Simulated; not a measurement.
Consider Cs2NaScCl6.

Space group Fm-3m. The cell comes from a database of computed structures, not from a measurement.

```
Cs Na Sc Cl
1.0
    10.66494    0.00000    0.00000
     0.00000   10.66494    0.00000
     0.00000    0.00000   10.66494
Cs Na Sc Cl
8 4 4 24
Direct
  0.75000 0.25000 0.25000
  0.25000 0.75000 0.25000
  0.25000 0.25000 0.75000
  0.75000 0.75000 0.75000
  0.25000 0.25000 0.25000
  0.75000 0.75000 0.25000
  0.75000 0.25000 0.75000
  0.25000 0.75000 0.75000
  0.50000 0.00000 0.00000
  0.00000 0.50000 0.00000
  0.00000 0.00000 0.50000
  0.50000 0.50000 0.50000
  0.00000 0.00000 0.00000
  0.50000 0.50000 0.00000
  0.50000 0.00000 0.50000
  0.00000 0.50000 0.50000
  0.23527 0.00000 0.00000
  0.73527 0.50000 0.00000
  0.73527 0.00000 0.50000
  0.23527 0.50000 0.50000
  0.00000 0.00000 0.23527
  0.50000 0.50000 0.23527
  0.50000 0.00000 0.73527
  0.00000 0.50000 0.73527
  0.76473 0.00000 0.00000
  0.26473 0.50000 0.00000
  0.26473 0.00000 0.50000
  0.76473 0.50000 0.50000
  0.00000 0.23527 0.00000
  0.50000 0.73527 0.00000
  0.50000 0.23527 0.50000
  0.00000 0.73527 0.50000
  0.50000 0.26473 0.00000
  0.00000 0.76473 0.00000
  0.00000 0.26473 0.50000
  0.50000 0.76473 0.50000
  0.50000 0.00000 0.26473
  0.00000 0.50000 0.26473
  0.00000 0.00000 0.76473
  0.50000 0.50000 0.76473
```

Computed with DFT PBE, scalar-relativistic, plane waves, PAW.

Question: What makes up the frontier states of this crystal?

Answer: It is gapped, with a Kohn–Sham gap of 3.9 eV on the k-point mesh.
- The top of the valence band: Cl 3p (over 95 %) by Löwdin projection on a minimal orbital set; in space Cl over 95 %, Cs little, Sc little and Na little.
- The bottom of the conduction band: Sc 3d (90 %) and Cl 3p (10 %) by Löwdin projection on a minimal orbital set; in space Sc about 65 %, Cl about 35 %, Cs little and Na little. The two measures disagree here: the projection uses a minimal set of atomic orbitals, while the spatial cells share out diffuse density by volume.

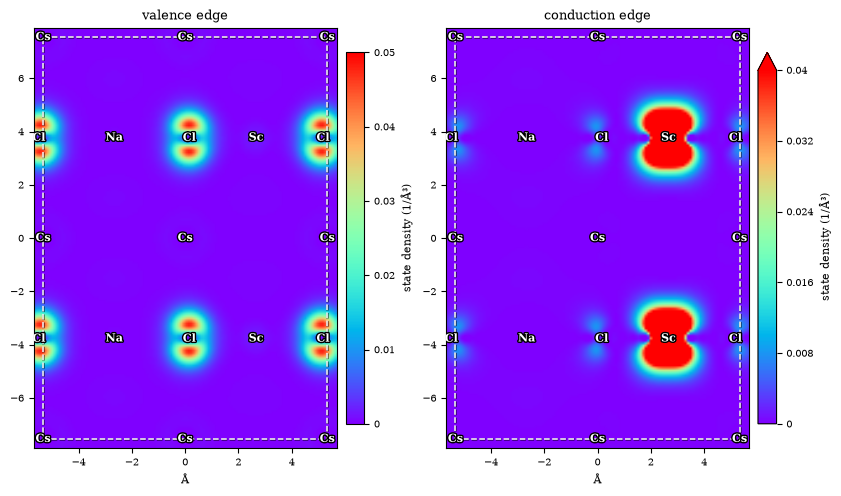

Computed densities of these states (windows −0.6 to 0.0 eV and +3.9 to +4.5 eV about the valence-band maximum) on the (110) plane of the conventional cell.

Core electrons are frozen (PAW), so the fields are smoothed inside the atomic spheres.

Run time: 9.7 s on 2 threads of Arm Neoverse N1, on a shared host, peak memory 0.63 GiB.
